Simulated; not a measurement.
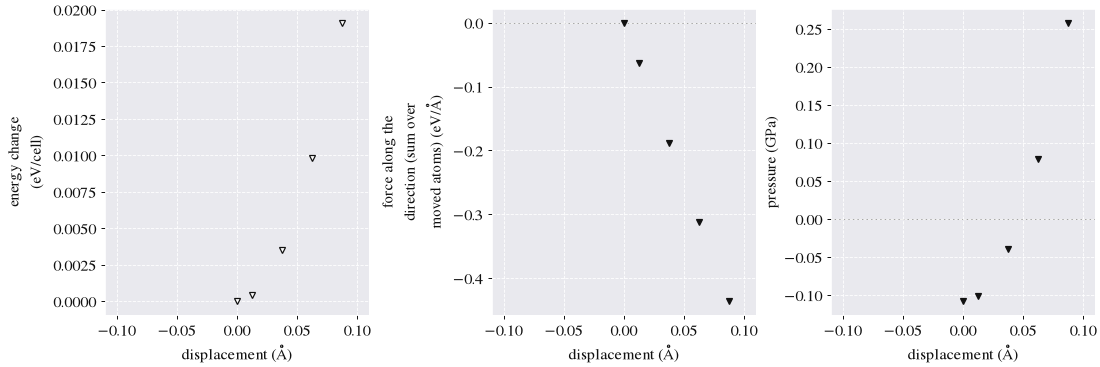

The figure shows the energy change, force along the direction (sum over moved atoms) and pressure against displacement for TiCo, space group Pm-3m (No. 221).

Structure:
```yaml
crystal:
  lattice:
    - [2.98611, 0.00000, 0.00000]
    - [0.00000, 2.98611, 0.00000]
    - [0.00000, 0.00000, 2.98611]
  atoms:
    - { symbol: Ti, position: [0.00000, 0.00000, 0.00000] }
    - { symbol: Co, position: [0.50000, 0.50000, 0.50000] }
```

How it was computed, with an electronic-structure code: all atoms of one element of a crystal moved along a line, all else fixed, by plane-wave density functional theory with PAW datasets, free energies less that of the undisturbed cell, pressure positive in compression; scalar-relativistic. Level: PBE, collinear spin.

wave cutoff 420 eV; k mesh 16×16×16; occupations Gaussian; smearing width 0.15 eV; k shift (0, 0, 0) (mesh steps); start as given; moved element Ti; direction (0, 0, 1) (Cartesian unit vector).

The points at displacement −0.075, −0.025, 0.05 and 0.1 follow from computed ones by symmetry.

The points at displacement −0.1000 Å, −0.0750 Å, −0.0500 Å, −0.0250 Å, 0.0250 Å, 0.0500 Å, 0.0750 Å and 0.1000 Å are left out of the plot. What values does the calculation give there?

```csv
displacement (Å),energy change (eV/cell),force along the direction (sum over moved atoms) (eV/Å),pressure (GPa)
-0.1000,0.0250,0.4974,0.368
-0.0750,0.0141,0.3744,0.162
-0.0500,0.0063,0.2502,0.012
-0.0250,0.0016,0.1253,-0.078
0.0250,0.0016,-0.1253,-0.078
0.0500,0.0063,-0.2502,0.012
0.0750,0.0141,-0.3744,0.162
0.1000,0.0250,-0.4974,0.368
```

Note: reference crystal is not relaxed; state may not be the lowest.

Cost: 9 of the runs behind this (PBE single point; inputs of 2 atoms) needed 15 to 65 s of wall time each (median 62 s), on one thread of Arm Neoverse V2 or Intel Xeon Platinum 8259CL (Skylake/Cascade Lake). Launch command: `dft run input.yaml --threads 1 --pin off --max-ram 2560MiB --backend cpu --events-out ev --progress --plain --runs-dir out`. The hosts were shared, and the program was a development build.
